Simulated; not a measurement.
Geometry relaxation of C

The run: geometry relaxation of C (slab, 6 atoms in the cell). Method and program: DFT PBE+D3(BJ), scalar-relativistic, plane waves, PAW, no spin polarisation.

The structure derives from an entry of the Crystallography Open Database. The input holds or restrains some coordinates. It belongs to a series of runs on one base structure; here: clean slab, lower half held. Figures and captions count atoms from 1; the log counts them from 0 in places.

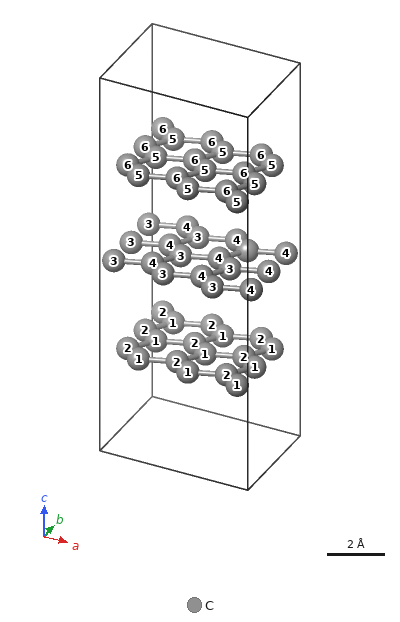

*The input geometry (ball-and-stick view of the 3 × 3 repeat of the cell, with the vacuum cut short, seen slightly off an axis; atoms are numbered from 1 in the order of the input). An atom can appear more than once, as a periodic image.*

Near neighbours in the periodic cell (some may lie outside the picture): C has 3 C at 1.42 Å.

**Results in brief**

```tsv
quantity	value
outcome	converged under the restraints of the input
electrons treated	24
free energy	−1506.3762 eV
work function, top face	4.27 eV
work function, bottom face	4.27 eV
Fermi energy	0.499 eV
gap on the k-point mesh	none (metallic)
final volume	125.15 Å³
work function (upper face)	4.27 eV
largest force (length of the vector) at the end, held atoms and coordinates included	0.006 eV/Å
hardware	1 thread of Intel Xeon @ 2.50GHz (Skylake/Cascade Lake), 189 GiB of memory available, shared host
wall time	58 s
peak memory	0.39 GiB
```

**Notes**

Warnings of the run: the exchange-correlation potential is rough where the density is thin.

**The input**
```yaml
crystal:
  lattice:
    - [2.4656258796, 0.0, 0.0]
    - [-1.2328129398, 2.1341717713, 0.0]
    - [0.0, 0.0, 23.7842703304]
  atoms:
    - { symbol: C, position: [0.6666996624, 0.3333993247, 0.3573790527] }
    - { symbol: C, position: [0.3333003376, 0.6666006753, 0.3573790527] }
    - { symbol: C, position: [0.1666996624, 0.3333993247, 0.5] }
    - { symbol: C, position: [0.8333003376, 0.6666006753, 0.5] }
    - { symbol: C, position: [0.6666996624, 0.3333993247, 0.6426209473] }
    - { symbol: C, position: [0.3333003376, 0.6666006753, 0.6426209473] }
basis:
  ecutwfc: 420
kpoints:
  mp_grid: { grid: [12, 12, 1] }
hamiltonian:
  xc: pbe
  dispersion: d3bj
scf:
  occupations: { method: gaussian, width: 0.05 }
output:
  forces: true
  eigenvalues: true
  write_density: true
  write_potential: true
  elf: true
  volumetric_format: npy
relax:
  adjacent_minimum: "off"
  f_tol: 0.03
  max_steps: 70
  constraints: [{ sites: [0, 1] }]
efield:
  axis: 3
  dipole_correction: true
  ramp_width: 0.04
```

Launch command:
```bash
dft run input.yaml --threads 1 --pin off --max-ram 2560MiB --backend cpu --events-out ev --progress --plain --runs-dir out
```

**What the program printed**
```
Engine: dft, x86_64-unknown-linux-gnu
Pseudopotentials: kind: paw
Pseudopotential: C, paw, valence charge 4, recommended cutoff 420 eV (normal), C.paw
Functional definition: PBE
  parameter kappa = 0.804
  parameter beta = 0.06672455060314922
  exchange = pbe_x(kappa = kappa, mu = beta*pi^2/3)
  correlation = pbe_c(beta = beta)
Crystal: 6 atoms, lattice volume = 125.154 Å³
Basis set: ecut = 420 eV, 2353 PW (Γ), exchange–correlation on 36×36×320 points (8 copies of the dense FFT grid, shifted against one another)
Bands: 18, of which v1, the nominal top of the filled ones, is band 12 counted from 1 (11 counted from 0)
Symmetry: 4 space group operations
k-points: 43 of 144
Non-local potential: C, projectors of the file, l = 0: 2, l = 1: 2, l = 2: 1
PAW form: soft (Blöchl's): semilocal exchange-correlation on the pseudo side does not see the compensation charge
PAW one-centre angular grid: C, 110 points (default); XC on 64 Gauss nodes
Initial density: superposition of atomic densities (neutral atoms: chi_scale 0, normalization atom), corrected by the library's trained network
Initial wavefunctions: pseudopotential atomic-orbital guess
Functional: x = pbe(κ = 0.804, μ = 0.2195149727645171), c = pbe(β = 0.06672455060314922)
SCF iter   1: F=—  HF=-1506.374807 eV  |F-HF|=—  |Δ(HF+E_count)|=         —  Δρ=2.05e-3  dr2=5.37e-3  ethr=1.77e-3  p=0.000 e·Å  D=1.84e-13 V/Å  ΔV_dip=-0.00 eV  dr2_dipole=1.89e-7  V_vac-E_F(+/−)=4.48/4.48 eV  ⟨swp⟩=7.7  Hψ=4751  notcnv=0
efield: sawtooth ramp at fractional position 0.9800 (placed from the atoms, in the widest stretch of the axis that holds none; the zero of the levels goes with the place), width 0.0400; the density the first Hamiltonian is built on has a dipole p = 0.000 e·Å; the dipole correction subtracts the counter field D = 1.84e-13 V/Å, which shifts the + side's vacuum level by -0.00 eV against the − side's; the planar-averaged density in the ramp window peaks in size at 1.3e-5 e/Å³
preconditioner: auto → LDOS  [metal: Δε(μ)=0.000 eV  Ē_g=15.093 eV  σ=0.050 eV  W_gap=0.00  n_scr=14 (ndim 8)  ℏωp=16.3 eV  f_vac=0.563  D(μ)=0.63/eV (n_scr^D=6)  β→1.0]
SCF iter   2: F=—  HF=-1506.376429 eV  |F-HF|=—  |Δ(HF+E_count)|=   1.62e-3  Δρ=5.90e-4  dr2=1.36e-3  ethr=2.24e-5  p=-0.000 e·Å  D=-9.38e-6 V/Å  ΔV_dip=0.00 eV  dr2_dipole=4.13e-8  V_vac-E_F(+/−)=4.25/4.25 eV  ⟨swp⟩=3.1  Hψ=1922  notcnv=0  defer=48
SCF iter   3: F=—  HF=-1506.376604 eV  |F-HF|=—  |Δ(HF+E_count)|=   1.75e-4  Δρ=4.54e-4  dr2=1.77e-3  ethr=5.68e-6  p=-0.000 e·Å  D=-8.82e-6 V/Å  ΔV_dip=0.00 eV  dr2_dipole=1.63e-8  V_vac-E_F(+/−)=4.29/4.29 eV  ⟨swp⟩=2.1  Hψ=1507  notcnv=0  defer=46
SCF iter   4: F=—  HF=-1506.376296 eV  |F-HF|=—  |Δ(HF+E_count)|=   3.08e-4  Δρ=1.82e-4  dr2=2.66e-4  ethr=5.68e-6  p=-0.000 e·Å  D=-7.13e-6 V/Å  ΔV_dip=0.00 eV  dr2_dipole=7.64e-9  V_vac-E_F(+/−)=4.28/4.28 eV  ⟨swp⟩=1.8  Hψ=969  notcnv=0  defer=44
iter 5 did not close the SCF: its close was put off for the readings that it lacked (scf_convergence_deferred on its scf_iter line)
SCF iter   5: F=-1506.376238 eV  HF=-1506.376250 eV  |F-HF|=1.25e-5  |Δ(HF+E_count)|=   4.55e-5  Δρ=4.19e-5  dr2=1.37e-5  ethr=1.11e-6  p=-0.000 e·Å  D=-6.27e-6 V/Å  ΔV_dip=0.00 eV  dr2_dipole=3.78e-9  V_vac-E_F(+/−)=4.27/4.27 eV  ⟨swp⟩=1.9  Hψ=900  notcnv=0  defer=44
SCF iter   6: F=-1506.376248 eV  HF=-1506.376248 eV  |F-HF|=2.48e-8  |Δ(HF+E_count)|=   2.40e-6  Δρ=4.88e-6  dr2=9.51e-8  ethr=5.69e-8  p=-0.000 e·Å  D=-4.10e-6 V/Å  ΔV_dip=0.00 eV  dr2_dipole=1.78e-9  V_vac-E_F(+/−)=4.27/4.27 eV  ⟨swp⟩=16.5  Hψ=6998  notcnv=0
SCF 1 converged in 6 iterations: F = -1506.376248 eV  dr2 = 9.51e-8
  greatest PAW one-centre occupation: 0.673 electrons in one spin orbital (limit 2), on the C atom at site 3 (counted from 0), in its partial waves of l = 0
relax step   1: F+E_penalty+E_count = -1506.37624794 eV  Δ(F+E_penalty+E_count) = +0.000e0 eV  max|allowed force component| = 5.835e-3 eV/Å  Δτ_max = 0.0000 Å  (6 SCF iters, dr2 threshold 2.25e-5 eV, accepted)
Initial density: handed on by an earlier stage of this run
Initial wavefunctions: those handed on with the density
iter 1 solved again at ethr=4.18e-10 eV; its pass at ethr=3.10e-3 eV (dr2=1.00e-7 eV) is discarded
SCF iter   1: F=—  HF=-1506.376177 eV  |F-HF|=—  |Δ(HF+E_count)|=         —  Δρ=4.87e-6  dr2=1.01e-7  ethr=4.18e-10  p=-0.000 e·Å  D=-4.10e-6 V/Å  ΔV_dip=0.00 eV  dr2_dipole=1.79e-9  V_vac-E_F(+/−)=4.27/4.27 eV  ⟨swp⟩=1.0  Hψ=2580  notcnv=0
efield: sawtooth ramp at fractional position 0.9800 (handed on by an earlier solve), width 0.0400; the density the first Hamiltonian is built on has a dipole p = -0.000 e·Å; the dipole correction subtracts the counter field D = -4.10e-6 V/Å, which shifts the + side's vacuum level by +0.00 eV against the − side's; the planar-averaged density in the ramp window peaks in size at 6.6e-8 e/Å³
preconditioner: auto → LDOS  [metal: Δε(μ)=0.001 eV  Ē_g=15.066 eV  σ=0.050 eV  W_gap=0.01  n_scr=14 (ndim 8)  ℏωp=16.3 eV  f_vac=0.562  D(μ)=0.63/eV (n_scr^D=6)  β→1.0]
SCF iter   2: F=—  HF=-1506.376248 eV  |F-HF|=—  |Δ(HF+E_count)|=   7.13e-5  Δρ=6.91e-6  dr2=4.25e-7  ethr=4.18e-10  p=-0.000 e·Å  D=-2.36e-6 V/Å  ΔV_dip=0.00 eV  dr2_dipole=5.33e-10  V_vac-E_F(+/−)=4.27/4.27 eV  ⟨swp⟩=2.0  Hψ=1277  notcnv=0
iter 3 did not close the SCF: its close was put off until two iterations running show no level that it waits for move by more than its bar (scf_convergence_deferred on its scf_iter line)
SCF iter   3: F=-1506.376248 eV  HF=-1506.376248 eV  |F-HF|=1.74e-9  |Δ(HF+E_count)|=   4.86e-8  Δρ=1.11e-6  dr2=3.73e-9  ethr=4.17e-10  p=-0.000 e·Å  D=-1.98e-6 V/Å  ΔV_dip=0.00 eV  dr2_dipole=3.92e-10  V_vac-E_F(+/−)=4.27/4.27 eV  ⟨swp⟩=10.1  Hψ=5600  notcnv=0
iter 4 did not close the SCF: its close was put off until two iterations running show no level that it waits for move by more than its bar (scf_convergence_deferred on its scf_iter line)
SCF iter   4: F=-1506.376248 eV  HF=-1506.376248 eV  |F-HF|=1.64e-10  |Δ(HF+E_count)|=   4.52e-9  Δρ=2.15e-7  dr2=3.33e-10  ethr=1.56e-11  p=-0.000 e·Å  D=-1.15e-6 V/Å  ΔV_dip=0.00 eV  dr2_dipole=1.37e-10  V_vac-E_F(+/−)=4.27/4.27 eV  ⟨swp⟩=7.3  Hψ=4638  notcnv=0
SCF iter   5: F=-1506.376248 eV  HF=-1506.376248 eV  |F-HF|=3.64e-12  |Δ(HF+E_count)|=  1.87e-10  Δρ=6.99e-8  dr2=5.47e-11  ethr=1.39e-12  p=-0.000 e·Å  D=-5.42e-7 V/Å  ΔV_dip=0.00 eV  dr2_dipole=2.56e-11  V_vac-E_F(+/−)=4.27/4.27 eV  ⟨swp⟩=5.8  Hψ=3974  notcnv=0
SCF 2 converged in 5 iterations: F = -1506.376248 eV  dr2 = 5.47e-11
relax step   2: F+E_penalty+E_count = -1506.37624800 eV  Δ(F+E_penalty+E_count) = -6.343e-8 eV  max|allowed force component| = 5.773e-3 eV/Å  Δτ_max = 0.0000 Å  (5 SCF iters, accepted)
```

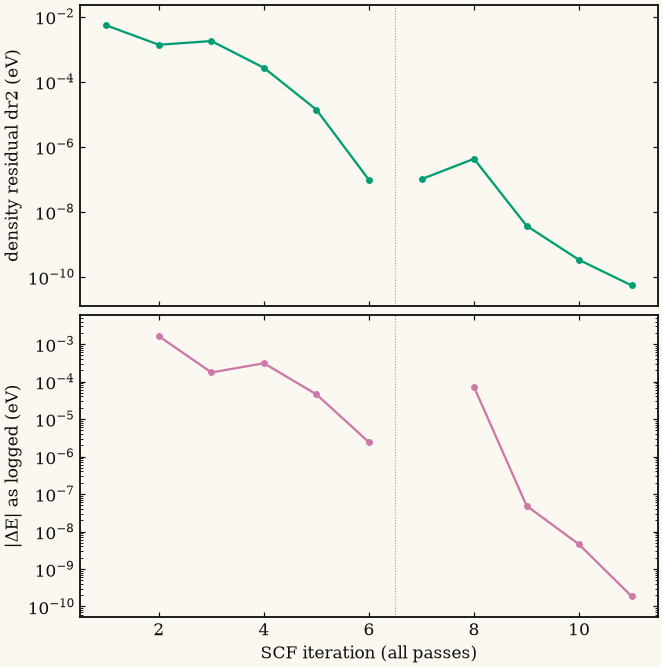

*Convergence of the self-consistent field: density residual dr2 and size of the energy change against the SCF iteration. The dotted lines part the SCF passes of the relaxation: geometry steps, rejected trials and re-solves on a re-selected basis.*

The passes take 6 and 5 iterations.

```
WARN: The output density's exchange-correlation potential varies sharply where the density is thin. Do not read a vacuum level from v_tot or v_xc, or from such a field of the output density. On a cell that repeats whose density bears no net charge and no dipole along the vacuum's axis use v_es (v_loc + v_h of the components); under efield.dipole_correction with no amplitude use v_es + v_field, which holds any external_charges[].barrier, or the levels of the report's work_function block, which leave it out; under a non-zero efield.amplitude the vacuum is tilted and has no level; on a cell that repeats and bears such a dipole with no correction it is tilted too, and efield.dipole_correction with no amplitude gives each side of its ramp a level where efield: is served; in a cell that repeats whose density bears a net charge (total_charge, or a fill off its count) it is curved and has none; of a slab under crystal.periodic whose density bears no net charge use v_es, which has a level on each side, short of where the two are joined; of another it falls or rises all the way out and has none; of a slab beside external_charges read slab_vacuum_level instead, which it has where they leave it neutral. The grid or the basis barely resolves most such structure, and the values can differ between equally converged runs; as a rule a tighter scf.convergence.dr2_threshold does not remove it. Where the density itself ripples (under the LDA too) a higher basis.ecutwfc lessens it. The files hold the spikes' plane waves up to the density's cutoff. Files: v_tot_of_output_density and the like, and their columns of v_z.tsv (output.write_potential); v_xc_of_output_density and the like, and their columns of v_comp_z.tsv (output.write_potential_components). Measured: with its Gaussian average of σ = 0.25 Å subtracted twice, the exchange-correlation potential is over 0.1 eV at 45 of the grid points where the equally averaged density (valence and model cores) is under 1e-3 e/Å³, and 0.221 eV at the most among them, at an averaged density of 4.0e-8 e/Å³. The input density's (outcome.potential() and, of a run that writes arrays, v_tot and v_xc) is over 0.1 eV, so measured, at 28 points of its own thin density, 0.137 eV at the most. See output.write_potential in the manual, Limitations
SCF converged after 5 iterations
Free energy (F): -1506.376248 eV
Harris-Foulkes:  -1506.376248 eV  (|F-HF|=3.64e-12)
Internal energy: -1506.375464 eV  (E = F + TS)
E sigma→0 (E₀):  -1506.375856 eV
Entropy (-TS):   -0.000784 eV (-0.131 meV/atom)
Fermi energy:    0.499042 eV
Dipole field:    D = 0.000008 V/Å  (p = 0.000006 e·Å, saw-weighted, corrected)
Work function:   Φ+ = 4.2719 eV   Φ− = 4.2720 eV
Levels:          The Fermi level and band energies are counted from a zero that moves with the ramp; work functions are not
--- Per-component energies (eV) ---
  E_band       = -207.424009
  E_kinetic    = 545.484068
  E_local      = -14699.687723  (includes V_loc(G=0)·N_el)
  E_nonlocal   = 163.820499
  E_hartree    = 7090.186086
  E_xc         = -288.009280
  E_vxc        = -356.584542  (∫ρ·V_xc dr)
  E_paw        = -596.070047  (= ΣΔE_a)
  E_vpaw       = -40.828471  (= ΣTr[D̂ρ^β])
  E_aug_tail   = 0.000045  (compensation charges beyond the density's cutoff)
  E_efield     = 0.000000  (sawtooth field / dipole correction)
  E_vefield    = 0.000000  (∫n·V_field dr)
  E_ewald      = 6278.682937
  E_disp       = -0.782048  (pairwise vdW)
  E_smearing   = -0.000784  (= −TS)
  E_closure    = -0.000000  (closes the sum)
  Σ components = -1506.376248   (vs F -1506.376248, Δ=0.00e0)
--- Forces (eV/Å), atoms counted from 1 ---
  atom   1  C      0.00000000    -0.00577799    -0.00137914
  atom   2  C      0.00000000     0.00577799    -0.00137914
  atom   3  C      0.00000000    -0.00570844     0.00000157
  atom   4  C      0.00000000     0.00570844     0.00000157
  atom   5  C      0.00000000    -0.00577314     0.00137873
  atom   6  C      0.00000000     0.00577314     0.00137873
  max |Σ_I F_I| component: 2.31e-6 eV/Å
--- Band table (eV; the first three rows and the last of 43) ---
  k-point 0: bands = ["-19.1191", "-19.0232", "-18.9239", "-7.7488", "-7.1321", "-6.4436", "-2.5473", "-2.5382", "-2.5304", "-2.5281", "-2.5238", "-2.5209", "3.9813", "4.1743", "5.0047", "5.9949", "5.9973", "7.6823"]
  k-point 1: bands = ["-18.9540", "-18.8591", "-18.7608", "-7.5492", "-6.9359", "-6.2519", "-3.1869", "-3.1802", "-3.1689", "-2.8880", "-2.8779", "-2.8626", "4.2020", "4.3970", "5.2295", "6.2019", "6.2209", "7.8978"]
  k-point 2: bands = ["-18.4605", "-18.3685", "-18.2731", "-6.9548", "-6.3525", "-5.6825", "-4.8372", "-4.8202", "-4.7992", "-3.6850", "-3.6733", "-3.6564", "4.8637", "5.0642", "5.9035", "6.8212", "6.8907", "8.5246"]
  k-point 42: bands = ["-14.8104", "-14.7413", "-14.6692", "-10.0766", "-10.0297", "-9.9788", "-8.4926", "-8.4596", "-8.4229", "-2.6978", "-2.2454", "-1.7692", "2.9328", "3.3159", "3.7193", "9.8338", "9.9650", "10.7013"]
--- Relaxed structure (2 steps of the walk, 2 accepted, 0 SCFs on fresh bases) ---
  F+E_penalty+E_count = -1506.37624800 eV   max|allowed force component| = 5.773e-3 eV/Å
  atoms:
    - { symbol: C, position: [0.66669966235, 0.33339932470000005, 0.3573790527] }
    - { symbol: C, position: [0.33330033765, 0.6666006753, 0.3573790527] }
    - { symbol: C, position: [0.16669966235000003, 0.33339932470000005, 0.49999999999999994] }
    - { symbol: C, position: [0.83330033765, 0.6666006753, 0.49999999999999994] }
    - { symbol: C, position: [0.66669966235, 0.33339932470000005, 0.6426209473] }
    - { symbol: C, position: [0.33330033765, 0.6666006753, 0.6426209473] }
```

**Trajectory as extended XYZ (Å, eV, eV/Å), 2 frames, from step=1 to step=2**
```
6
Lattice="2.4656 0.0000 0.0000 -1.2328 2.1342 0.0000 0.0000 0.0000 23.7843" Properties=species:S:1:pos:R:3:forces:R:3 step=1 energy=-1506.37625
C     1.2328    0.7115    8.5000    0.0000  -0.0057  -0.0014
C     0.0000    1.4226    8.5000    0.0000   0.0057  -0.0014
C     0.0000    0.7115   11.8921    0.0000  -0.0058   0.0000
C     1.2328    1.4226   11.8921    0.0000   0.0058   0.0000
C     1.2328    0.7115   15.2843    0.0000  -0.0057   0.0014
C     0.0000    1.4226   15.2843    0.0000   0.0057   0.0014
6
Lattice="2.4656 0.0000 0.0000 -1.2328 2.1342 0.0000 0.0000 0.0000 23.7843" Properties=species:S:1:pos:R:3:forces:R:3 step=2 energy=-1506.37625
C     1.2328    0.7115    8.5000    0.0000  -0.0058  -0.0014
C     0.0000    1.4226    8.5000    0.0000   0.0058  -0.0014
C     0.0000    0.7115   11.8921    0.0000  -0.0057   0.0000
C     1.2328    1.4226   11.8921    0.0000   0.0057   0.0000
C     1.2328    0.7115   15.2843    0.0000  -0.0058   0.0014
C     0.0000    1.4226   15.2843    0.0000   0.0058   0.0014
```

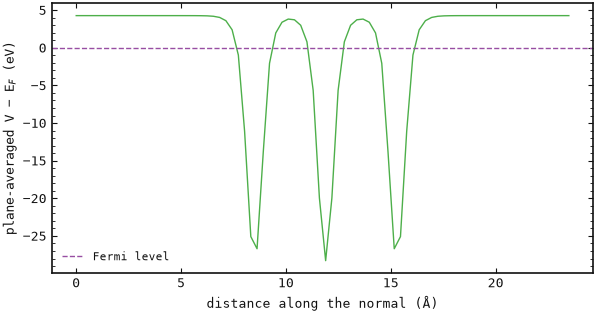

*Plane average of the electrostatic potential energy of an electron across the cell, from the Fermi level.*

The vacuum level lies 4.27 eV above the Fermi level.

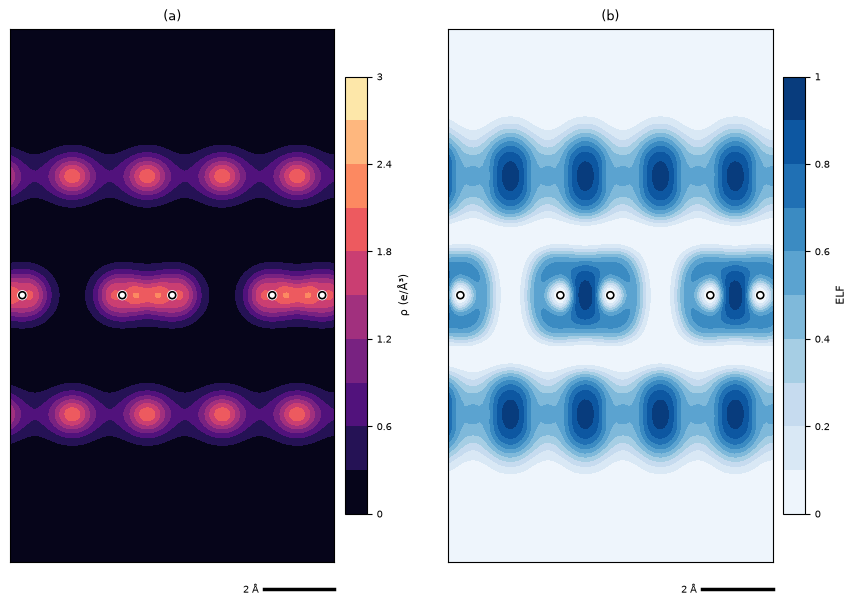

*(a) valence electron density; (b) electron localisation function on the (110) plane of the calculation cell, a cut from vacuum to vacuum. Circles mark the nuclei in the plane (C).*

Atoms in the plane: C. C–C (1.42 Å): ρ at the midpoint is about 2 e/Å³; the ELF peaks at about 0.95 between the atoms, as expected for localised, shared-pair bonding. The density dies away to nearly zero in the vacuum. In a PAW calculation such maps are meaningful between the atoms, not at the nuclei.

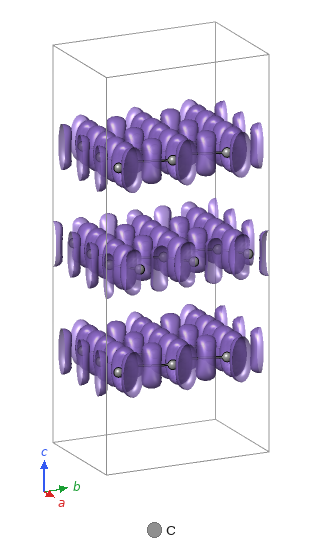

*Isosurface of the ELF at 0.75 (purple), seen slightly off an axis. Only the valence region is drawn (cores and ρ < 0.01 e/Å³ removed). Sticks mark near contacts.*

Profiles from the grid: C–C (1.42 Å): the ELF peaks at about 0.95 between the atoms, which marks a covalent bond.
